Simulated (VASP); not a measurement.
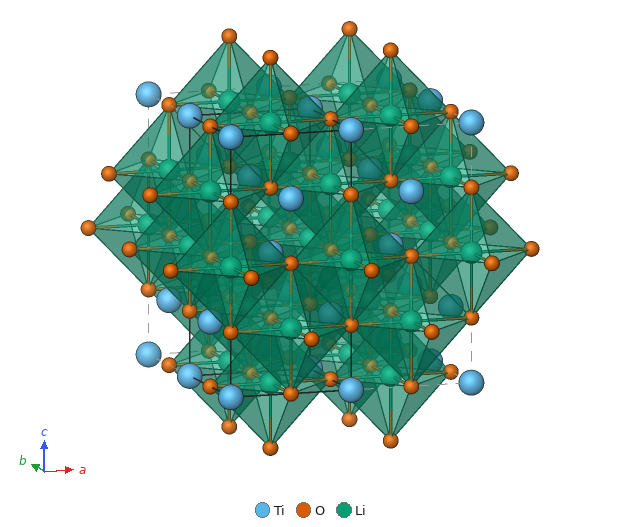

Polyhedra are drawn about Li (bonds: Li–O below 2.4 Å); other atoms are plain spheres.

System LiTiO₂ (space group I4_1/amd, No. 141); source of the atomic positions: a cell listed in the Materials Project, as set up for an electronic-structure calculation.

Sharing among the drawn polyhedra:

```json
{"site": "Li", "polyhedron": "LiO6 octahedron", "corner-sharing neighbours": "4", "edge-sharing": "4", "face-sharing": "0", "bond (Å)": "2.02–2.11"}
```

They form a three-dimensional framework of corner- and edge-sharing octahedra.

The PBE single point behind this (8 atoms in its input) took 3.7 min of wall time on one MPI rank of Intel Xeon Platinum 8488C (Sapphire Rapids). The command was `mpirun -np 1 vasp_std > vasp.out`. The host was shared with other jobs.
